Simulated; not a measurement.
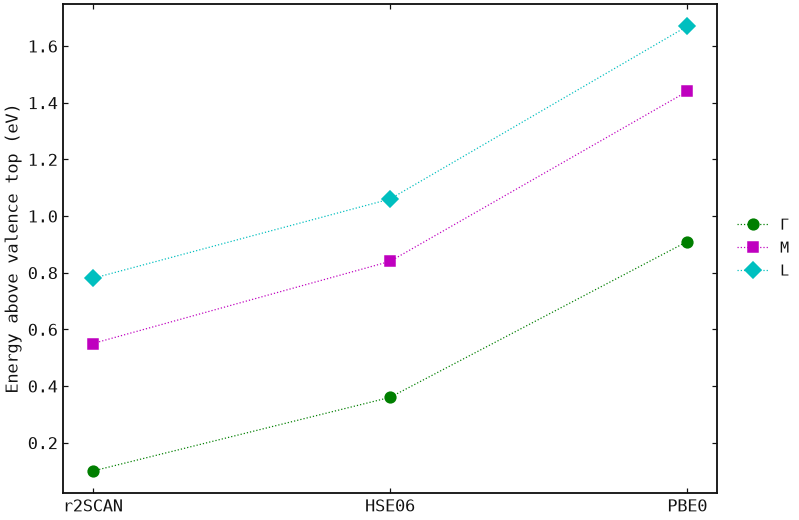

Lowest conduction level at each named k point, counted from the valence-band top at Γ, by several methods on one cell of SrAgAs, space group P6_3/mmc (No. 194), 6 atoms in the cell, relaxed with r2SCAN; a = 4.538 Å, c = 8.376 Å (hexagonal axes). All runs are without spin-orbit coupling and carry no moments.

Does PBE0 shift these levels rigidly from r2SCAN?

The shifts are +0.81 eV at Γ, +0.89 eV at M and +0.89 eV at L, and at points that aren't plotted +0.97 eV (A), +0.98 eV (K) and +0.88 eV (H): over the named points that both runs hold, a spread of 0.17 eV on a mean of 0.90 eV, so one shift describes them only roughly.

How do the methods rank at Γ?

From low to high: r2SCAN 0.10, HSE06 0.36, PBE0 0.91 eV.

Do the methods agree on which of these conduction levels is lowest?

Yes: all put it at Γ.

| method | program | Γ (eV) | M (eV) | L (eV) |
| --- | --- | --- | --- | --- |
| r2SCAN | unnamed code | 0.10 | 0.55 | 0.78 |
| HSE06 | unnamed code | 0.36 | 0.84 | 1.06 |
| PBE0 | unnamed code | 0.91 | 1.44 | 1.67 |

Settings. r2SCAN: built-in PAW set, 6×6×4 k mesh, 500 eV cutoff, Fermi-Dirac smearing of 0.02 eV. HSE06: built-in PAW set, 6×6×2 k mesh, 420 eV cutoff, Fermi-Dirac smearing of 0.02 eV. PBE0: built-in PAW set, 6×6×2 k mesh, 420 eV cutoff, fixed occupations.

These are three of the 5 methods that were run on this cell. Spin-orbit coupling is left out, which matters for As. The PAW data sets were made with another functional. HSE06 and PBE0: the k mesh is thin for exact exchange. LDA, GGA and most meta-GGA functionals understate gaps.

Wall times with 6 atoms in the input: r2SCAN single point, 9.4 s on 2 threads; HSE06 single point, 87 s on one NVIDIA H100 GPU, with 2 threads; PBE0 single point, 2.1 min on one NVIDIA H100 GPU, with 2 threads. They ran on 2 threads of AMD EPYC 7R13 (Zen 3), plus one NVIDIA H100 GPU for 2 of the runs. Each time covers all that its run computed. The hosts were shared, so the times are rough. The program was a development build.
